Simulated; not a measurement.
## AlGaN₂: an electron-density study

Space group P-4m2; the calculation finds a residual pressure of about 5 GPa at this fixed cell. The cell comes from a database of computed structures, not from a measurement.

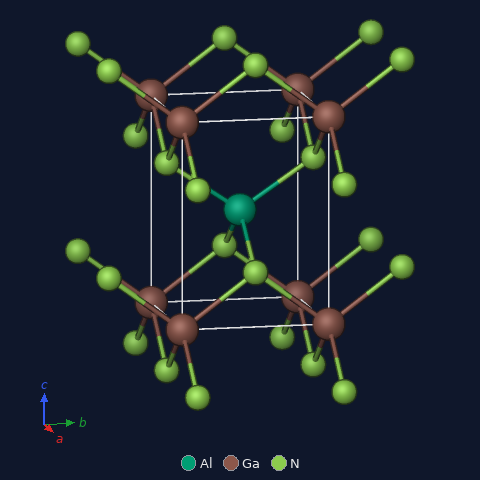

The conventional cell.

Input file:

```
crystal:
  lattice:
    - [3.1408770487, 0.0, 0.0]
    - [0.0, 3.1408770487, 0.0]
    - [0.0, 0.0, 4.42383794]
  atoms:
    - { symbol: Al, position: [0.5, 0.5, 0.5] }
    - { symbol: Ga, position: [0.0, 0.0, 0.0] }
    - { symbol: "N", position: [0.5, 0.0, 0.73826481] }
    - { symbol: "N", position: [0.0, 0.5, 0.26173519] }
basis:
  ecutwfc: 500
  fft_grid_basis: typed
kpoints:
  mp_grid: { grid: [10, 10, 6] }
hamiltonian:
  xc: pbe
  pseudopotentials: { kind: paw }
scf:
  occupations: { method: gaussian, width: 0.05 }
output:
  forces: true
  stress: true
  eigenvalues: true
  bader: true
  write_density: true
  volumetric_format: npy
  elf: true
```

Launched as:

```sh
dft run input.yaml --threads 2 --pin off --max-ram 4096MiB --backend cpu --events-out ev --progress --plain --runs-dir out
```

The picture shows the conventional cell (a = 3.14 Å, b = 3.14 Å, c = 4.42 Å, α = 90.00°, β = 90.00°, γ = 90.00°).

These are results of DFT PBE, scalar-relativistic, plane waves, PAW, not measurements.

Core electrons are frozen (PAW), so the maps are meaningful between the atoms, not at the nuclei.

### 1. Bonding charge

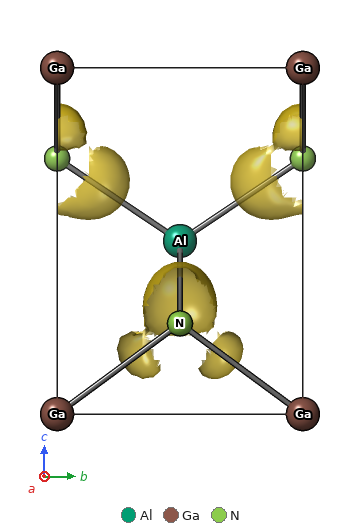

*Deformation density (self-consistent density less superposed neutral spherical atoms): yellow surfaces at +0.15, none at −0.15 e/Å³, in the conventional cell seen along the a axis (the regions close to the nuclei are left out). Cores are masked to 0.8 Å (Al), 0.8 Å (Ga) and 0.6 Å (N).*

> Read the map: where is density gained and where lost?

Al–N (1.89 Å): Δρ is +0.2 e/Å³ at the midpoint (close to a masked core, so read it with care).
- Ga–N (1.95 Å): Δρ is +0.12 e/Å³ at the midpoint (close to a masked core, so read it with care).
- Over the whole cell, outside the masked cores, the largest gain lies at the edge of the masked core of N, and the largest loss lies at the edge of the masked core of Al.
- In all about 0.32 e an atom is rearranged against the free atoms.
- Bader charges: Al +2.43, Ga +1.54 and N −1.99 e.

### 2. States by energy

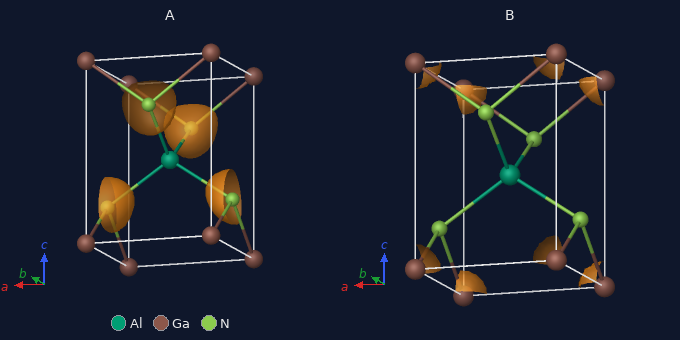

AlGaN₂: densities of the states in two energy windows, as isosurfaces (each at a level of its own) in the conventional cell.

> Match the panels to the energy ranges (zero at the valence-band maximum): −13.1 to −11.4 eV and −6.8 to −4.5 eV.

Panel A: −6.8 to −4.5 eV, the lower third of the upper valence band, mainly N 2p (60 %) and Ga 4s (15 %).
Panel B: −13.1 to −11.4 eV, a separate group of bands, mainly Ga 3d (85 %) and N 2s (10 %).
The characters are Löwdin shares on a minimal set of atomic orbitals.

### 3. Moving an atom

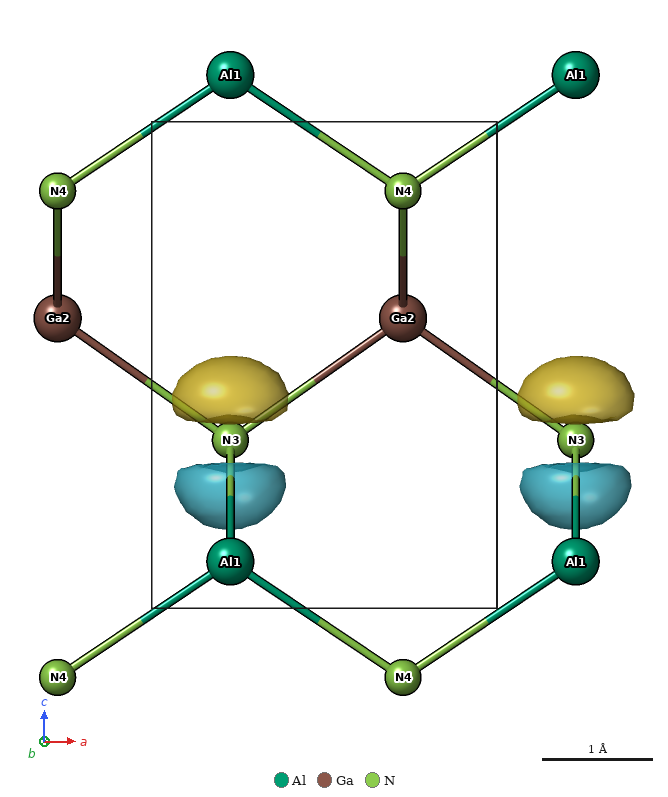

AlGaN₂: one atom of the 4-atom cell (and its periodic copies) was moved a little. Density after less density before, yellow at +0.15 and cyan at −0.15 e/Å³, seen along the b axis; cell a = 3.14 Å, b = 3.14 Å, c = 4.42 Å, α = 90.00°, β = 90.00°, γ = 90.00°. The lobes lie largely inside the PAW sphere, where the density is a smoothed one.

> Find the displaced atom and its direction.

N3 moved towards the yellow lobe, upwards in the picture. In the run the shift was 0.05 Å along [0 0 1] in the axes of the cell drawn.

> What restoring force does the calculation give for this move?

The force on it changes by 0.96 eV/Å along the move, against it: a stiffness of about 19 eV/Å² for this sublattice shift.

### 4. Holes and electrons

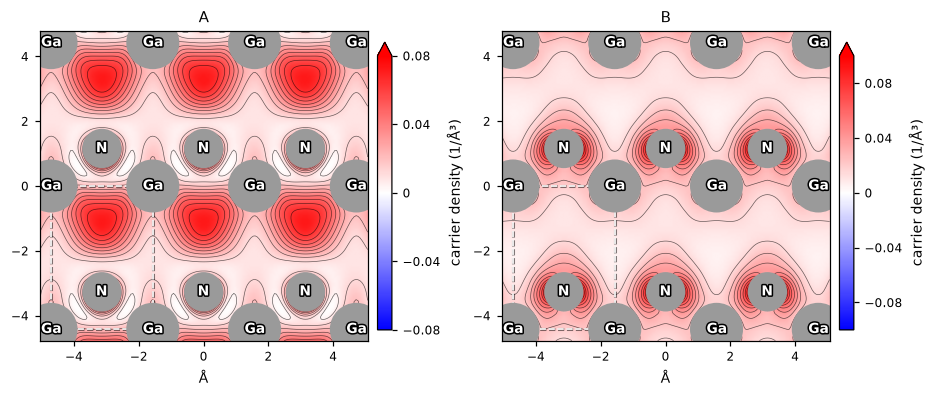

AlGaN₂, doped once with holes and once with electrons (0.25 e in the calculation's cell of 4 atoms, uniform background, atoms fixed). Each panel shows the carrier's density (positive where it sits) on the (100) plane of the conventional cell; grey discs cover the cores. Cores are masked to 0.8 Å (Al), 0.8 Å (Ga) and 0.6 Å (N). This is very heavy doping.

> Tell the hole from the electron.

A is the electron: outside the cores it is densest 1.9 Å from an aluminium nucleus and 1.9 Å from a gallium one; it divides as N about 70 %, Ga about 20 % and Al little. B is the hole: outside the cores it is densest at the edge of the masked core of N; it divides as N about 80 %, Ga about 15 % and Al little. Shares are sums over atomic cells sized by the Bader volumes, which fill 10 % (Al), 20 % (Ga) and 70 % (N) of the cell, so only an excess over these marks a preference; they are shares of the net change, screening included, and the band-edge orbitals themselves can be more concentrated.

### 5. Change of volume

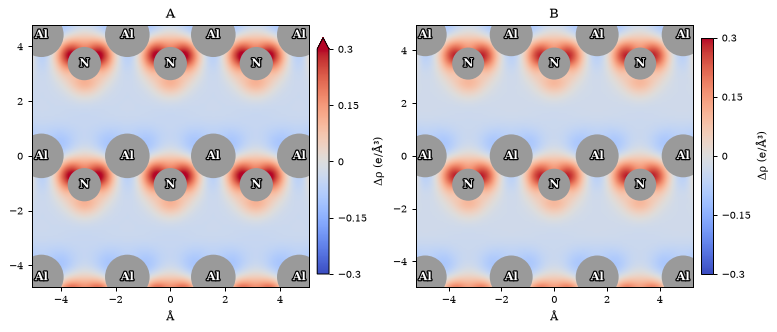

AlGaN₂: deformation density on the (010) plane of the conventional cell at two volumes, with the same fractional coordinates and one colour scale. Grey discs cover the cores.

> Which panel is the larger cell, by how much, and what changes?

B is the larger cell: B has 112 % of the volume of A.
- The pressure is 5 GPa in A and −13 GPa in B.
- Bader charges in A: Al +2.43, Ga +1.54 and N −1.99 e; in B: Al +2.40, Ga +1.49 and N −1.94 e.
- The rearranged charge is 0.32 e an atom in A and 0.31 e in B.

### 6. Putting it together

Charge passes from Al (Pauling electronegativity 1.61, the largest loss an atom) to N (3.04, the largest gain), the direction that the scale predicts; the Bader charges fall short of whole formal charges, as they usually do. The hole favours N (80 % of it on 70 % of the volume), in line with the top of the valence band, which is mainly N 2p. A carrier enters the states at the band edge, and screening then spreads part of it over the cell. The two pressures give a mean stiffness −ΔP/Δln V of about 162 GPa over this range, with the atoms held at their fractional positions.

Run times: 28 s (base cell), 3.9 s (state densities), 30 s (moved atom), 31 s (electron), 27 s (hole) and 27 s (scaled cell), on 2 threads of Arm Neoverse V1 (shared host).
